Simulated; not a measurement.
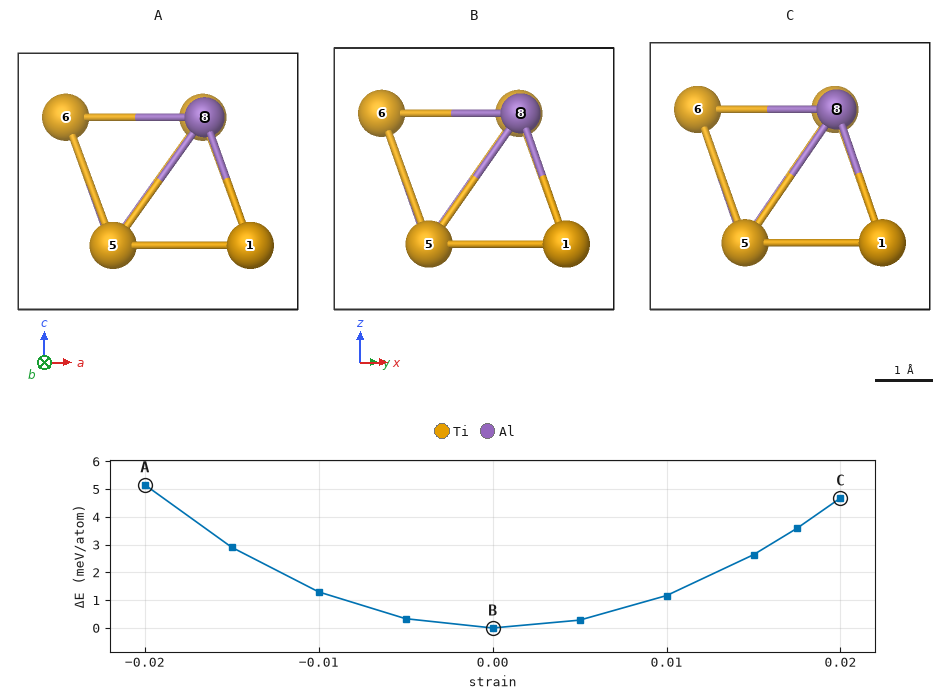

Energy scan for solid Ti3Al (P6_3/mmc), in which the cell is strained along z alone, with the atoms kept at their fractional coordinates. x, y and z are the Cartesian axes of the input. The lettered frames are marked on the plot. Style: ball-and-stick. Shown: the cell of the calculation, along the b axis.

Method: DFT PBEsol, scalar-relativistic, plane waves, PAW. (plane-wave cutoff 420 eV; k-point mesh 12 × 12 × 10; occupations gaussian; smearing width 0.15 eV; no spin polarisation). Energies (free energies at the smearing named) are counted from the relaxed crystal.

Question: What does the scan show?

Answer: Of the computed points the lowest is at the strain 0.00, 0.00 meV/atom. At the ends of the scan the energy is 5.16 meV/atom (−0.02) and 4.68 meV/atom (0.02). The curvature at zero strain, (1/V) d²E/dε², is about 240 GPa; it is C₃₃ with clamped ions. The distortion keeps the space group P6_3/mmc. At the strain −0.02 the cell of the drawing goes c 4.608 → 4.516 Å.

The computed points:

| strain | ΔE (meV/atom) |
| --- | --- |
| −0.0200 | 5.16 |
| −0.0150 | 2.91 |
| −0.0100 | 1.30 |
| −0.0050 | 0.33 |
| 0.0000 | 0.00 |
| 0.0050 | 0.28 |
| 0.0100 | 1.17 |
| 0.0150 | 2.64 |
| 0.0175 | 3.59 |
| 0.0200 | 4.68 |

Cost: 10 of the runs behind this (PBEsol single point; inputs of 8 atoms) took 5.7 to 6.6 s of wall time each (median 6 s), on 2 threads of AMD EPYC 9R45 (Zen 5). Launch command: `dft run input.yaml --threads 2 --pin off --max-ram 5120MiB --backend cpu --events-out ev --progress --plain --runs-dir out`. The hosts were shared with other jobs. The program was a development build.
